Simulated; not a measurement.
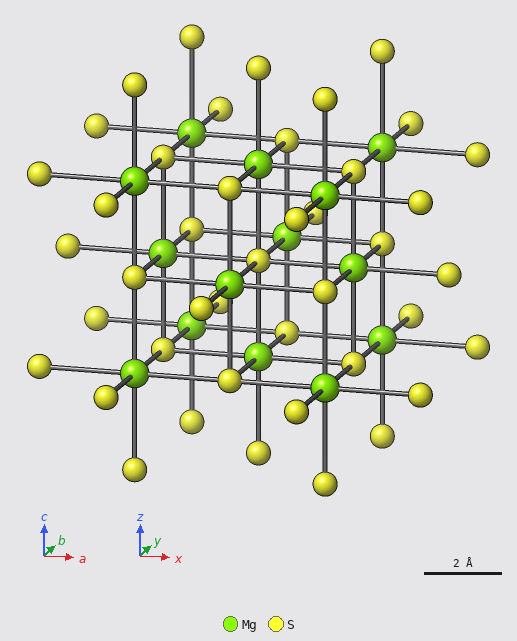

A scan of crystalline MgS (Fm-3m): the cell is strained equally along x and y and separately along z, with the atoms kept at their fractional coordinates. x, y and z are the Cartesian axes of the input. The picture shows the reference cell. A ball-and-stick model of the conventional cell (4 times the calculation's cell), seen slightly off an axis. Lengths and directions refer to the drawn axes.

Theory: DFT PBEsol, scalar-relativistic, plane waves, PAW. Settings: plane-wave cutoff 420 eV; k-point mesh 8 × 8 × 8; occupations gaussian; smearing width 0.05 eV; no spin polarisation. Energies (free energies at the smearing named) are counted from the cell as listed in its source, which wasn't relaxed.

Input
```yaml
crystal:
  lattice:
    - [0.0, 2.60165, 2.60165]
    - [2.60165, 0.0, 2.60165]
    - [2.60165, 2.60165, 0.0]
  atoms:
    - { symbol: Mg, position: [0.0, 0.0, 0.0] }
    - { symbol: S, position: [0.5, 0.5, 0.5] }
basis:
  ecutwfc: 420
kpoints:
  mp_grid: { grid: [8, 8, 8] }
hamiltonian:
  xc: pbesol
scf:
  occupations: { method: gaussian, width: 0.05 }
output:
  forces: true
  stress: true
  eigenvalues: true
```

Launched with:
```bash
dft run input.yaml --threads 1 --pin off --max-ram 1228MiB --backend cpu --events-out ev --progress --plain --runs-dir out
```

> Give the energy at each point on a grid with rows −0.030, −0.015, 0.000, 0.015, 0.030 and columns −0.030, −0.015, 0.000, 0.015, 0.030 (strain along x and y; strain along z).

Rows: strain along x and y; columns: strain along z; values in meV/atom.

```
        −0.030  −0.015  0.000  0.015  0.030
−0.030    27.4    18.6   14.2   13.5   16.0
−0.015    10.8     4.1    1.7    3.0    7.3
 0.000     5.0     0.3    0.0    3.2    9.4
 0.015     8.2     5.7    7.4   12.6   20.7
 0.030    19.2    18.8   22.5   29.7   39.7
```

In pairs of (strain along x and y; strain along z): the lowest computed point lies at (0.000, 0.000) (0.0 meV/atom), the highest at (0.030, 0.030) (39.7 meV/atom). The valley is tilted: raising the in-plane strain is made harder by raising the strain along z. Over the ranges scanned the energy rises more along the first axis, the in-plane strain. The pressure runs from −6.4 GPa at (0.030, 0.030) to 7.3 GPa at (−0.030, −0.030).

Cost: 25 of the runs behind this (PBEsol single point; inputs of 2 atoms) took 0.52 to 1.6 s of wall time each (median 0.84 s), on one thread of Arm Neoverse N1 (where recorded). Some hosts were shared with other jobs. The program was a development build.
